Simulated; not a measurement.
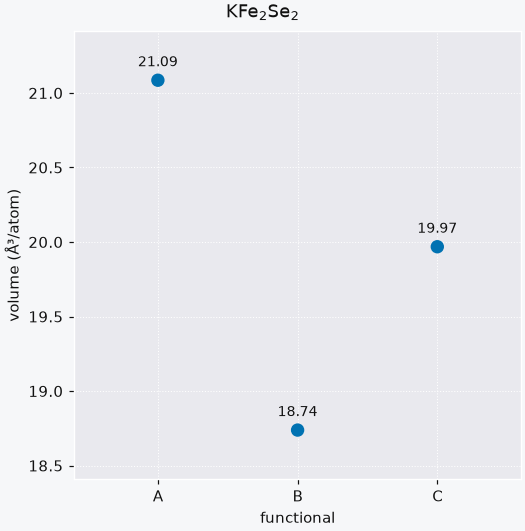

Plotted: volume by functional for KFe₂Se₂, space group I4/mmm (No. 139). The labels are replaced by letters. In alphabetical order the cases are: LDA; PBE; PBE+D3(BJ).

The given structure:
```
K Fe Se
1.0
    -1.89178    1.89178    7.45324
     1.89178   -1.89178    7.45324
     1.89178    1.89178   -7.45324
K Fe Se
1 2 2
Cartesian
  0.0000 0.0000 0.0000
  0.0000 1.8918 3.7266
  1.8918 0.0000 3.7266
  0.0000 0.0000 9.5578
  0.0000 0.0000 5.3487
```

Method: volume and cell lengths of one structure relaxed by several density functionals; plane waves with PAW datasets, Γ-centred k mesh. All runs: collinear spin. The state reached is ferromagnetic.

- occupations: Gaussian
- smearing width: 0.1 eV

The space group named is that of the starting cell.

Question: Which letter stands for which functional?

Answer: A: PBE (21.1 Å³/atom); B: LDA (18.7 Å³/atom); C: PBE+D3(BJ) (20.0 Å³/atom).

Note: another magnetic order may lie lower.

Timing: 3 of the runs behind this (inputs of 5 atoms) needed 5.7 to 15 min of wall time each, on one thread of Arm Neoverse V1 (where recorded). Some hosts were shared, so the times are rough. The program was a development build.
